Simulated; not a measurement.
**A point defect in ZrO2: densities and their changes**

Supercell: a = 7.67 Å, b = 6.90 Å, c = 10.85 Å, α = 90.00°, β = 90.00°, γ = 90.00°.

These are results of DFT PBE, scalar-relativistic, plane waves, PAW, not measurements.

Core electrons are frozen (PAW), so the maps are meaningful between the atoms, not at the nuclei.

### 1. The defect

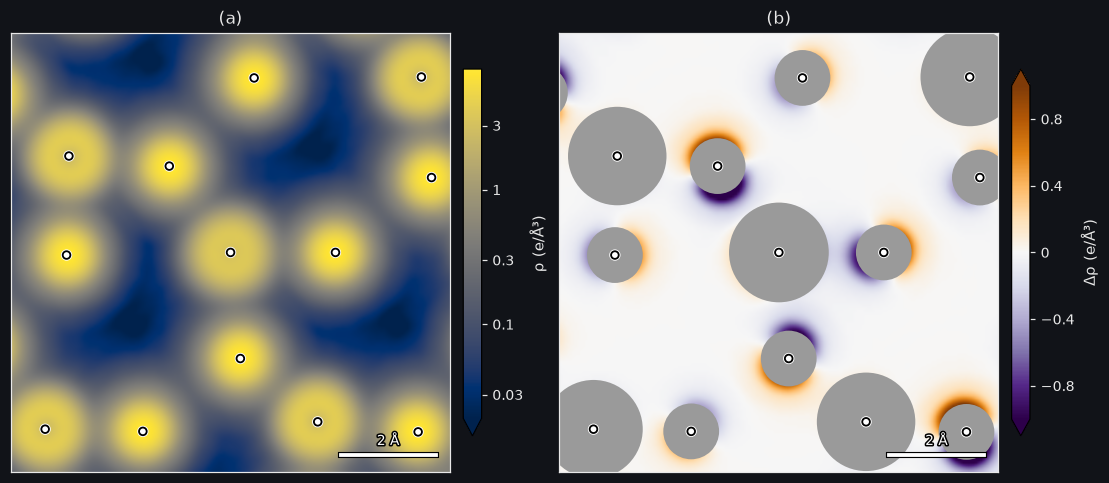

A point defect in ZrO2, in a 48-site supercell (relaxed): (a) valence pseudo-density and (b) its difference from the perfect crystal, on a plane through the defect site (centre) and two of its neighbours; periodic copies of the defect may show near the edges. Circles mark nuclei; grey discs cover the cores in (b).

Host space group Pnma; k mesh 2×2×1, Gaussian smearing of 0.05 eV; spin-polarised. The host cell comes from a database of computed structures, not from a measurement. Periodic copies of the defect are only 6.9 Å apart, so its states may overlap. The defect started at one place with small seeded moments; other sites and spin states weren't tried.

**Which defect is it: interstitial Li, an oxygen vacancy or Y on a zirconium site?**

Y on a zirconium site: the site holds an atom whose density differs from that of its host twins. Counted by group (filled d shells left out), the cell holds 1 valence electron fewer than the perfect one.

### 2. Spin

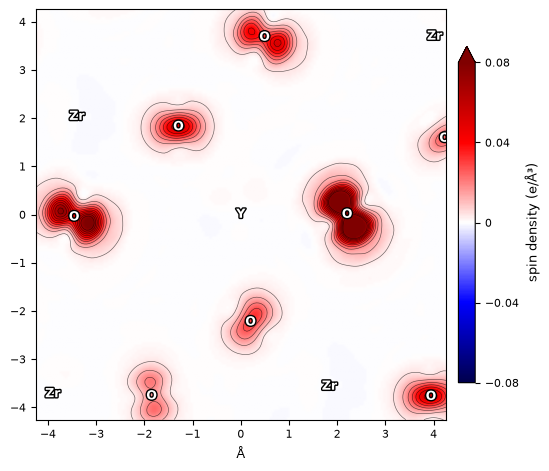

*Y on a zirconium site in ZrO2 (48-site supercell, relaxed). Spin density (up less down): a map on a plane through the defect site (centre) and two of its neighbours; periodic copies of the defect may show near the edges.*

**What does the spin density show?**

The supercell carries 0.9 μB, not a whole number, so levels are partly filled under the smearing.
- The unpaired spin is partly localised: about 40 % of it stands above the even share that like atoms far from the site hold, and about 35 % lies on the eight atoms within 2.4 Å of the site, out of 48. The largest shares are on one O atom 4.1 Å from the site (10 %), two O atoms 2.3 Å from the site (10 % together), three O atoms 2.2 Å from the site (20 % together) and one O atom 4.1 Å from the site (under 10 %).
- Shares are sums over atomic cells sized by the Bader volumes.
- The cell has no gap at its Fermi level, so the moment rests on partly filled levels; PBE's spreading of carriers and the small cell can cause this, and an isolated defect may keep a whole moment.
- The cell has no gap at its Fermi level, and in so small a cell a shallow state also piles up near the site, so this doesn't show a bound level.

### 3. Changing the charge

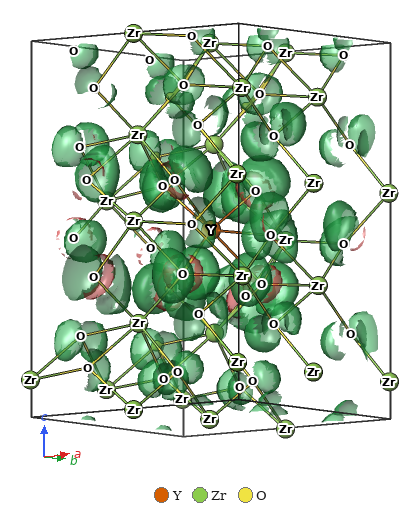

Y on a zirconium site in ZrO2 (48-site supercell, charge −1 at the neutral defect's positions). Change of density from the neutral defect, for each electron added, positive where density is gained: green surfaces at +0.004 and red ones at −0.004 1/Å³, in the supercell (defect at the centre) seen at an oblique angle (the regions close to the nuclei are left out). Cores are masked to 1.0 Å (Y), 1.0 Å (Zr) and 0.6 Å (O).

Host space group Pnma; k mesh 2×2×1, Gaussian smearing of 0.05 eV; spin-polarised; the charge is compensated by a uniform background, with no correction for the cell's size. The host cell comes from a database of computed structures, not from a measurement. Periodic copies of the defect are only 6.9 Å apart, so its states may overlap. The defect started at one place with small seeded moments; other sites and spin states weren't tried.

**Does the defect hold the charge?**

The map is the change of the whole density, so it holds the host's screening as well as the carrier: about 15 % of it stands above the even share that like atoms far from the site hold, and about 25 % lies on the eight atoms within 2.4 Å of the site, out of 48.
Shares are sums over atomic cells sized by the Bader volumes.
The moment goes from 0.9 to 0.0 μB; a value that isn't whole means levels partly filled under the smearing.
The moment changes by about one μB, so the electron added is of one spin; this alone doesn't say whether it belongs to the defect or to a host band.
The neutral cell has no gap at its Fermi level: its highest electrons sit in a partly filled band, so moments needn't be whole; PBE's narrow gaps, its spreading of carriers and the small cell can add to this.

Cost: 4 timed runs behind this (inputs of 48 atoms) took 4.5 s to 1.7 min of wall time each, on 4 threads of Intel Xeon 6975P-C (Granite Rapids). Launch command: `dft run input.yaml --threads 4 --pin off --max-ram 10240MiB --backend cpu --events-out ev --progress --plain --runs-dir out`. The machines were shared, so the times are rough. The program was a development build.
